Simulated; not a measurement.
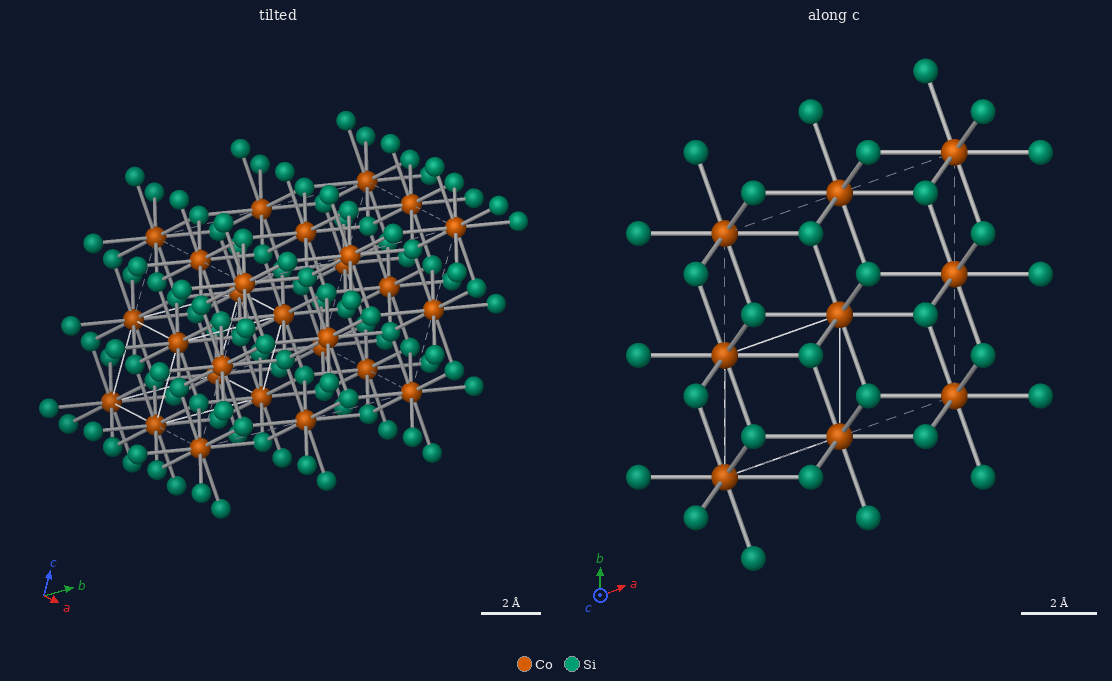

The crystal in a ball-and-stick representation, seen slightly off an axis and along the c axis. One simulation cell is drawn solid; the view covers 2×2×2 cells. Some neighbours outside the box are added.

The run was set up as follows:
```yaml
crystal:
  lattice:
    - [0.0, 2.678, 2.678]
    - [2.678, 0.0, 2.678]
    - [2.678, 2.678, 0.0]
  atoms:
    - { symbol: Co, position: [0.0, 0.0, 0.0] }
    - { symbol: Si, position: [0.25, 0.25, 0.25] }
    - { symbol: Si, position: [0.75, 0.75, 0.75] }
basis:
  ecutwfc: 420
kpoints:
  mp_grid: { grid: [14, 14, 14] }
hamiltonian:
  xc: pbe
scf:
  occupations: { method: gaussian, width: 0.1 }
output:
  forces: true
  stress: true
  eigenvalues: true
  populations: true
  write_density: true
  write_potential: true
  elf: true
  volumetric_format: npy
```
Run as:
```sh
dft run input.yaml --threads 1 --pin off --max-ram 2560MiB --backend cpu --events-out ev --progress --plain --runs-dir out
```

Electronic-structure method: unnamed code, DFT PBE, scalar-relativistic, plane waves, PAW. Parameters: E_cut = 420 eV, k-mesh 14×14×14, Gaussian smearing of 0.1 eV, no spin polarisation (a spin-restricted run, not always the ground state).

> Is it conducting or gapped at this level?

No gap: in this calculation bands cross the Fermi level.

> Which way would the volume go on relaxing?

The computed pressure is 0.4 GPa (compressed: it would expand).

The cell started as a structure as deposited in the Crystallography Open Database. Earlier steps of the study may have refined or changed the cell and positions. It went into a calculation with the program.

Timing: the PBE single point behind this (3 atoms in its input) took 4.2 s on one thread of Intel Xeon Platinum 8488C (Sapphire Rapids), with a peak memory of 0.43 GiB. The host was shared, and the program was a development build.
